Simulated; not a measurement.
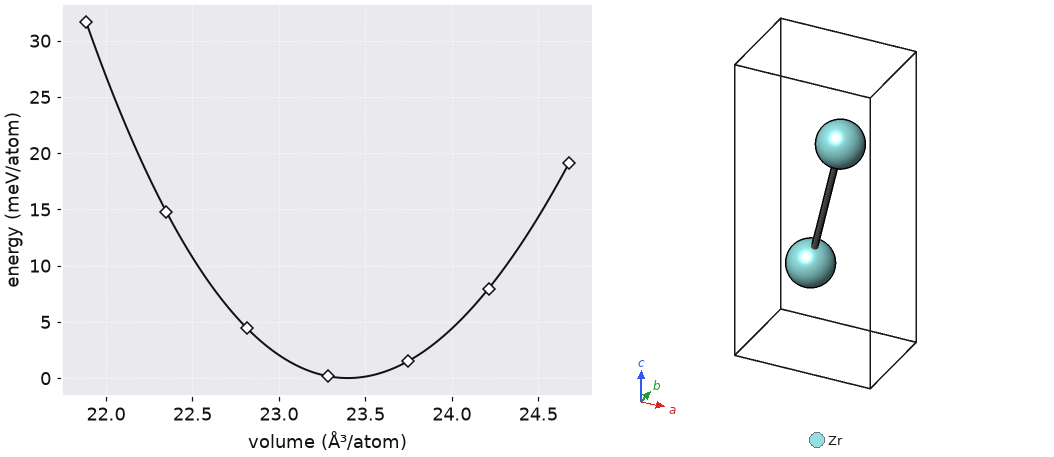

The figure shows the energy against volume for Zr, space group P6_3/mmc (No. 194). The conventional cell is drawn beside the plot.

Structure:
```
Zr
1.0
     3.23200    0.00000    0.00000
    -1.61600    2.79899    0.00000
     0.00000    0.00000    5.14700
Zr
2
Direct
  0.66667 0.33333 0.75000
  0.33333 0.66667 0.25000
```

How it was computed, with an electronic-structure code: plane-wave DFT, no spin polarisation; energies at scaled volumes of the given cell, shape and fractions fixed, counted from the fit's minimum, third-order Birch-Murnaghan fit. Level: PBE.

k mesh 9×9×5; occupations Fermi–Dirac; smearing width 0.05 eV; potentials built-in PAW; wave cutoff 420 eV; density cutoff 1680 eV.

From this curve and the settings, what does the calculation give for the pressure at the same points?

The pressure falls from 7.03 GPa at volume 21.88 Å³/atom to −4.61 GPa at 24.68 Å³/atom, and changes sign near 23.40 Å³/atom.

```csv
volume (Å³/atom),pressure (GPa)
21.88,7.03
22.35,4.66
22.82,2.48
23.28,0.48
23.75,-1.36
24.21,-3.06
24.68,-4.61
```

Limits of the calculation: the atomic fractions, and in a volume scan the shape, are frozen while scaling, which makes layered, chain and framework solids too stiff.

Timing: the PBE equation of state behind this (2 atoms in its input) took 19 s on 2 threads of AMD EPYC 7571. The host was shared, so the time is rough. The program was a development build.
